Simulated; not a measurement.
Scan of the plane-wave cutoff (density cutoff scaled with it).
The run: Si7Ge (P-43m, 8 atoms in the cell), by DFT PBE, scalar-relativistic, plane waves, PAW; 8×8×8 k-mesh, Gaussian smearing of 0.02 eV.
ΔE is the free energy less its value at the largest setting, 850 eV.
Dashed lines or grey bands mark the tolerance: 1 meV/atom.
Values: 150 eV, 200 eV, 250 eV, 300 eV, 350 eV, 380 eV, 420 eV, 460 eV, 520 eV, 600 eV, 700 eV and 850 eV.

**How do the results converge (to 1 meV/atom)?**

The free energy is within 1 meV/atom of the largest setting's value from 420 eV on. It is off by 6000 meV/atom at 150 eV, 32 meV/atom at 300 eV and 1.6 meV/atom at 380 eV (always above it). The smaller bases give higher energies, which fall towards the limit as the basis grows.

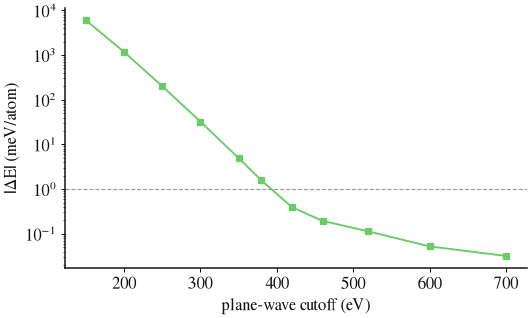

Timing: 12 timed runs behind this (PBE single point; inputs of 8 atoms) took 5.5 to 52 s of wall time each (median 17 s), on 2 threads of AMD EPYC (Zen 3) or Intel Xeon at 2.5 GHz (Skylake/Cascade Lake). The hosts were shared, and the program was a development build.
